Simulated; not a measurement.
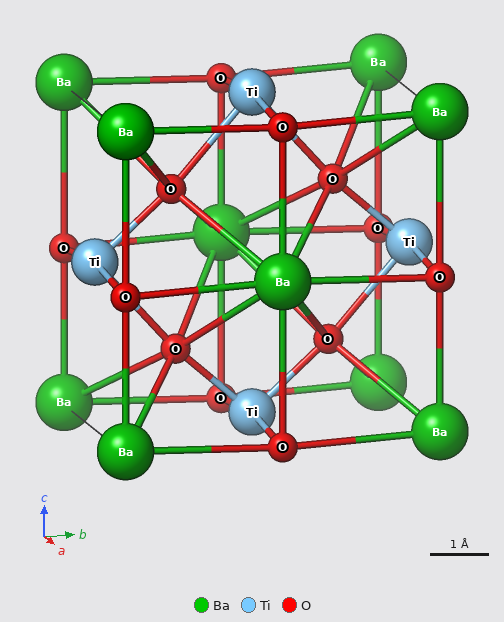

**Figure 1.** The structure (ball-and-stick view of the cell 2 times as large as that of the calculation, set on its symmetry axes, seen slightly off an axis).

# Single-point calculation of BaTiO$_{3}$

BaTiO$_{3}$ (Amm2, 5 atoms in the cell), computed with DFT, r2SCAN, plane waves, PAW, no spin polarisation.

The structure derives from an entry of the Crystallography Open Database. Some settings of this run were made unusual or wrong on purpose.

## Input file
```yaml
crystal:
  lattice:
    - [3.9633322411, 0.0, 0.0]
    - [0.0, 2.8579801975, 2.8741509158]
    - [0.0, -2.8579801975, 2.8741509158]
  atoms:
    - { symbol: Ba, position: [0.0, 0.008264918, 0.008264918] }
    - { symbol: Ti, position: [0.5, 0.5238207081, 0.5238207081] }
    - { symbol: O, position: [0.0, 0.4901968677, 0.4901968677] }
    - { symbol: O, position: [0.5, 0.493930145, 0.9800073612] }
    - { symbol: O, position: [0.5, 0.9800073612, 0.493930145] }
basis:
  ecutwfc: 500
  ecutrho_ratio: 2
kpoints:
  mp_grid: { grid: [8, 8, 8] }
hamiltonian:
  xc: r2scan
scf:
  occupations: { method: gaussian, width: 0.02 }
  max_iter: 50
output:
  forces: true
  eigenvalues: true
  stress: true
```

Launched with:
```bash
dft run input.yaml --threads 1 --pin off --max-ram 2560MiB --backend cpu --events-out ev --progress --plain --runs-dir out
```

## Log
```
Warning: basis.ecutrho_ratio = 2 (ecutrho = 1000 eV) is below the records' recommended 2000 eV
settings of this run that can trade accuracy for cost: basis.ecutrho_ratio < 4. Do not mix this run's numbers with those of runs without the same settings; the input reference describes each key
Engine: dft, x86_64-unknown-linux-gnu
Pseudopotentials: kind: paw
Pseudopotential: Ba, paw, valence charge 10, recommended cutoff 500 eV (meta_gga), Ba.paw
Pseudopotential: Ti, paw, valence charge 12, recommended cutoff 500 eV (meta_gga), Ti.paw
Pseudopotential: O, paw, valence charge 6, recommended cutoff 500 eV (meta_gga), O.paw
Functional definition: r2SCAN
  parameter k0 = 0.174
  parameter k1 = 0.065
  parameter a1 = 4.9479
  exchange = r2scan_x(k0 = k0, k1 = k1, a1 = a1)
  correlation = r2scan_c
Crystal: 5 atoms, lattice volume = 65.112 Å³
Basis set: ecut = 500 eV, 1679 PW (Γ), exchange–correlation on 120×120×120 points (64 copies of the dense FFT grid, shifted against one another)
Bands: 25, of which v1, the nominal top of the filled ones, is band 20 counted from 1 (19 counted from 0)
Symmetry: 4 space group operations
Space group: Amm2 (ITA 38), of the structure as read, at distance tolerance 4.0e-5 Å
k-points: 105 of 512 (time reversal used)
Non-local potential: Ba, projectors of the file, l = 0: 3, l = 1: 2, l = 2: 2, l = 3: 2
Non-local potential: Ti, projectors of the file, l = 0: 3, l = 1: 2, l = 2: 3, l = 3: 1
Non-local potential: O, projectors of the file, l = 0: 2, l = 1: 2, l = 2: 1
PAW form: soft (Blöchl's): semilocal exchange-correlation on the pseudo side does not see the compensation charge
PAW frozen core: Ba, regenerated for the run's functional (the file was generated under x = pbe(κ = 0.804, μ = 0.2195149727645171), c = pbe(β = 0.06672455060314922))
PAW frozen core: Ti, regenerated for the run's functional (the file was generated under x = pbe(κ = 0.804, μ = 0.2195149727645171), c = pbe(β = 0.06672455060314922))
PAW frozen core: O, regenerated for the run's functional (the file was generated under x = pbe(κ = 0.804, μ = 0.2195149727645171), c = pbe(β = 0.06672455060314922))
PAW one-centre angular grid: Ba, 302 points (default); XC on 160 Gauss nodes
PAW one-centre angular grid: Ti, 590 points (default); XC on 160 Gauss nodes
PAW one-centre angular grid: O, 302 points (default); XC on 160 Gauss nodes
Initial density: superposition of atomic densities (neutral atoms: chi_scale 0, normalization atom), corrected by the library's trained network
Initial wavefunctions: pseudopotential atomic-orbital guess
Functional: x = r2scan, c = r2scan; τ floored in thin density (d = 2e-4 eV/Å³)
SCF iter   1: F=—  HF=-10183.736932 eV  |F-HF|=—  |Δ(HF+E_count)|=         —  Δρ=2.08e-2  dr2=3.56e-1  dr2_τ=2.45e-1  ethr=1.77e-3  ⟨swp⟩=6.3  Hψ=13458  notcnv=0
preconditioner: auto → Resta (q_TF=auto, 2.516 Å⁻¹)  ε∞=4.9  [insulator: Δε(μ)=3.131 eV  Ē_g=13.164 eV  σ=0.020 eV  W_gap=1.00  n_scr=18 (ndim 8)  ℏωp=26.0 eV  f_vac=0.000  D(μ)=0.00/eV (n_scr^D=0)  ε∞_Penn≈4.9]
SCF iter   2: F=—  HF=-10183.839438 eV  |F-HF|=—  |Δ(HF+E_count)|=   1.03e-1  Δρ=1.09e-2  dr2=4.79e-2  dr2_τ=2.30e-2  ethr=8.91e-4  ⟨swp⟩=3.5  Hψ=5908  notcnv=0  defer=105
SCF iter   3: F=—  HF=-10183.832521 eV  |F-HF|=—  |Δ(HF+E_count)|=   6.92e-3  Δρ=3.55e-3  dr2=5.38e-3  dr2_τ=9.83e-5  ethr=1.20e-4  ⟨swp⟩=2.0  Hψ=3891  notcnv=0
automatic band count: iteration 3 solves 24 bands in place of 25: the levels show a gap, and the empty bands left out lie too high to hold charge; the band table lists the bands solved (type scf.n_extra_bands for more)
SCF iter   4: F=—  HF=-10183.832008 eV  |F-HF|=—  |Δ(HF+E_count)|=   5.13e-4  Δρ=1.37e-3  dr2=8.22e-4  dr2_τ=1.20e-4  ethr=1.34e-5  ⟨swp⟩=2.0  Hψ=4583  notcnv=0
SCF iter   5: F=—  HF=-10183.831971 eV  |F-HF|=—  |Δ(HF+E_count)|=   3.72e-5  Δρ=3.15e-4  dr2=4.48e-5  dr2_τ=2.23e-6  ethr=2.05e-6  ⟨swp⟩=2.2  Hψ=3521  notcnv=0
SCF iter   6: F=—  HF=-10183.831983 eV  |F-HF|=—  |Δ(HF+E_count)|=   1.14e-5  Δρ=1.64e-4  dr2=1.48e-5  dr2_τ=2.53e-6  ethr=1.12e-7  ⟨swp⟩=2.0  Hψ=3983  notcnv=0
SCF iter   7: F=—  HF=-10183.831981 eV  |F-HF|=—  |Δ(HF+E_count)|=   1.70e-6  Δρ=4.68e-5  dr2=1.52e-6  dr2_τ=6.91e-8  ethr=3.71e-8  ⟨swp⟩=2.0  Hψ=3920  notcnv=0
SCF iter   8: F=—  HF=-10183.831981 eV  |F-HF|=—  |Δ(HF+E_count)|=   7.33e-8  Δρ=1.65e-5  dr2=2.02e-7  dr2_τ=1.07e-8  ethr=3.80e-9  ⟨swp⟩=2.4  Hψ=4059  notcnv=0
SCF iter   9: F=-10183.831981 eV  HF=-10183.831981 eV  |F-HF|=7.05e-9  |Δ(HF+E_count)|=   2.86e-8  Δρ=3.51e-6  dr2=8.45e-9  dr2_τ=2.49e-11  ethr=2.50e-10  ⟨swp⟩=4.0  Hψ=8186  notcnv=0
SCF 1 converged in 9 iterations: F = -10183.831981 eV  dr2 = 8.45e-9
  greatest PAW one-centre occupation: 0.999 electrons in one spin orbital (limit 2), on the Ti atom at site 1 (counted from 0), in its partial waves of l = 0
```

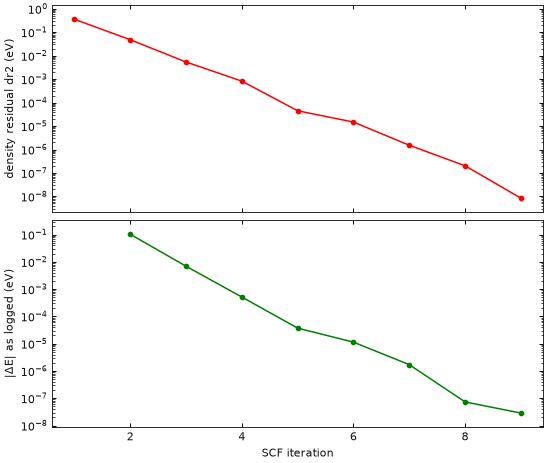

**Figure 2.** Convergence of the self-consistent field: density residual dr2 and size of the energy change against the SCF iteration. The residual falls at every step.

```
SCF converged after 9 iterations
Free energy (F): -10183.831981 eV
Harris-Foulkes:  -10183.831981 eV  (|F-HF|=7.05e-9)
Internal energy: -10183.831981 eV  (E = F + TS)
E sigma→0 (E₀):  -10183.831981 eV
Fermi energy:    11.105732 eV
--- Per-component energies (eV) ---
  E_band       = -181.646037
  E_kinetic    = 974.150361
  E_local      = -2138.869387  (includes V_loc(G=0)·N_el)
  E_nonlocal   = 199.802386
  E_hartree    = 836.014366
  E_xc         = -475.256750
  E_vxc        = -604.287080  (∫ρ·V_xc dr)
  E_paw        = -6785.282408  (= ΣΔE_a)
  E_vpaw       = -321.381817  (= ΣTr[D̂ρ^β])
  E_aug_tail   = 0.044968  (compensation charges beyond the density's cutoff)
  E_vtau       = 36.865501  (kinetic-family band-sum trace: ∫τ·v_τ [+ j·A + Jᵃ·Aᵃ] dr)
  E_ewald      = -2794.156653
  E_core_change = -0.278864  (= ΣΔE_core)
  E_smearing   = -0.000000  (= −TS)
  E_closure    = -0.000000  (closes the sum)
  Σ components = -10183.831981   (vs F -10183.831981, Δ=0.00e0)
--- Forces (eV/Å), atoms counted from 1 ---
  atom   1  Ba     0.00000000     0.00000000     0.00524087
  atom   2  Ti     0.00000000     0.00000000     0.00144907
  atom   3  O      0.00000000     0.00000000    -0.00393166
  atom   4  O      0.00000000    -0.00059075    -0.00135410
  atom   5  O      0.00000000     0.00059075    -0.00135410
  max |Σ_I F_I| component: 5.01e-5 eV/Å
--- Stress (GPa, compression-positive) ---
        0.023699       0.000000       0.000000
        0.000000       0.011590      -0.000000
        0.000000      -0.000000       0.016721
  P = ⅓ Tr σ = 0.0173 GPa (0.173 kbar)
--- Band table (eV; the first three rows and the last of 105) ---
  k-point 0: bands = ["-48.7924", "-24.0091", "-24.0057", "-23.9325", "-15.6121", "-8.0049", "-7.4148", "-7.3479", "-0.3957", "-0.3955", "-0.3506", "7.4525", "7.4665", "7.5166", "8.3019", "8.3772", "8.6000", "9.2390", "9.2628", "9.3386", "12.4348", "12.6646", "12.7315", "14.5366"]
  k-point 1: bands = ["-48.7923", "-24.0150", "-24.0067", "-23.9322", "-15.5955", "-8.0110", "-7.4066", "-7.3432", "-0.3754", "-0.3370", "-0.3287", "7.1961", "7.4248", "7.4787", "8.1429", "8.2612", "8.5170", "9.0335", "9.1691", "9.2974", "12.5154", "12.8126", "12.8523", "14.5502"]
  k-point 2: bands = ["-48.7920", "-24.0321", "-24.0063", "-23.9316", "-15.5549", "-8.0674", "-7.3629", "-7.3074", "-0.3250", "-0.2746", "-0.1971", "6.5992", "7.2999", "7.3495", "7.8698", "8.0547", "8.2949", "8.5782", "9.0128", "9.1649", "12.5800", "13.2521", "13.2656", "14.5465"]
  k-point 104: bands = ["-48.7898", "-24.0523", "-24.0485", "-23.9905", "-15.3475", "-7.2268", "-7.2102", "-7.0729", "-1.1309", "-1.0282", "-1.0150", "5.3923", "6.0264", "6.0425", "7.3335", "7.3796", "7.4116", "9.5622", "9.7529", "9.7767", "14.4254", "14.4686", "14.5995", "16.8820"]
settings of this run that can trade accuracy for cost: basis.ecutrho_ratio < 4. Do not mix this run's numbers with those of runs without the same settings; the input reference describes each key
```

## Outcome

- outcome: converged
- space group (tolerance 0.01 Å): Amm2 (38)
- electrons treated: 40
- free energy: −10183.8320 eV
- Fermi energy: 11.106 eV
- gap on the k-point mesh: 2.66 eV
- pressure: 0.02 GPa
- largest force (length of the vector): 0.005 eV/Å
- hardware: 1 thread of Intel Xeon @ 2.50GHz (Skylake/Cascade Lake), 32 GiB of memory available, shared host
- wall time: 32 s
- peak memory: 0.57 GiB

## Remarks

The input was spoiled on purpose: a density cutoff below the usual four times the waves' (`basis.ecutrho_ratio`). It hardly changed the energy here: the run converged to that of the sound run within 1 meV per atom. The program warns: the cutoff is below the recommended one.
